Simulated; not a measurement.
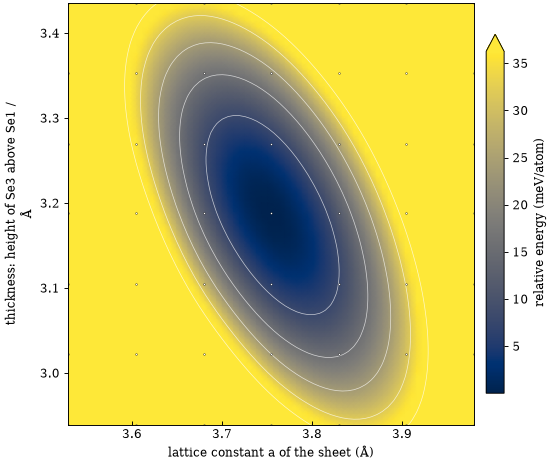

A two-dimensional sheet of ZrSe₂ (3 atoms in the cell). The lattice constant and the thickness of a sheet are varied, nothing relaxed. Coordinates scanned: (1) lattice constant a of the sheet (both vectors scaled alike); (2) thickness: height of Se3 above Se1, all heights scaled alike. Grid: 7 × 7 points. Points are written as (first, second). Energies: meV/atom, counted from the lowest grid point. These are results of DFT PBE+D3(BJ), scalar-relativistic, plane waves, PAW, not measurements. Settings: cutoff 420 eV, k-mesh 12×12×1, gaussian smearing 0.02 eV, no spin polarisation.

The picture shows a smooth colour map with a few white contour lines, dots at the grid points, one colour for all values above the top of the scale. Between grid points the surface is interpolated.

> Estimate the position of the minimum and the force constants in these coordinates.

The interpolated minimum is at the first coordinate ≈ 3.755 Å, the second coordinate ≈ 3.188 Å. The curvatures there are about 13 eV/Å² and 5.1 eV/Å², with a cross term of about 4.5 eV/Å² (per cell of 3 atoms). Round the minimum the valley is strongly tilted: raising the first coordinate shifts the best value of the second coordinate downwards (coupling k₁₂/√(k₁₁k₂₂) about 0.6).

PAW datasets: the set soft_1.

Run time: the run behind this (3 atoms in its input) took 10 min (wall time) on one thread of Arm Neoverse V2. Launch command: `dft run input.yaml --threads 1 --pin off --max-ram 3072MiB --backend cpu --events-out ev --progress --plain --runs-dir out`. The host was shared with other jobs. The program was a development build.
